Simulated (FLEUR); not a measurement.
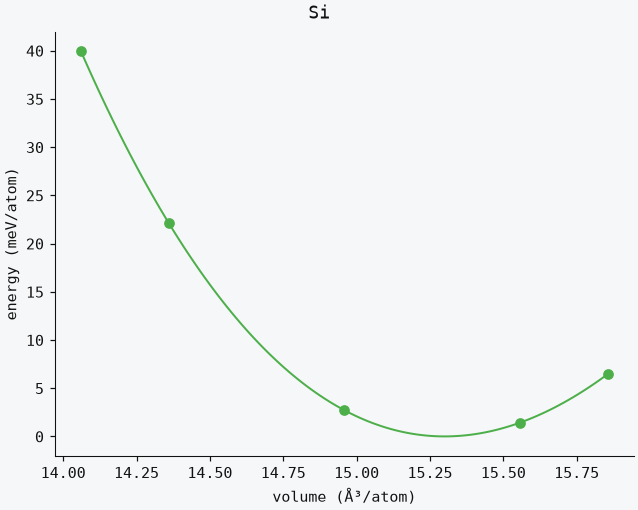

Caption: Energy against volume for Si, space group Fmmm (No. 69).

A third-order Birch–Murnaghan fit gives V0 = 15.30 Å³/atom, B0 = 109 GPa and B′ = 4.4. The energy is 39.94 meV/atom at volume 14.06 Å³/atom and 6.46 meV/atom at 15.86 Å³/atom; the lowest computed point is at volume 15.56 Å³/atom (1.43 meV/atom).

How it was computed, with FLEUR MaX-R8.1 (later development tree): all-electron LAPW DFT, no spin polarisation; energies at scaled volumes of the given cell, shape and fractions fixed, counted from the fit's minimum, third-order Birch-Murnaghan fit. Level: r2SCAN.

k mesh 8×8×8; occupations Fermi–Dirac; smearing width 0.05 eV; potentials all electron; program settings basis FLAPW, kmax 4.78 1/bohr.

Cell as given: a = 5.351 Å, b = 5.237 Å, c = 3.598 Å, α = 71.86°, β = 68.44°, γ = 39.71°; 4 atoms.

Limits of the calculation: the atomic fractions, and in a volume scan the shape, are frozen while scaling, which makes layered, chain and framework solids too stiff.
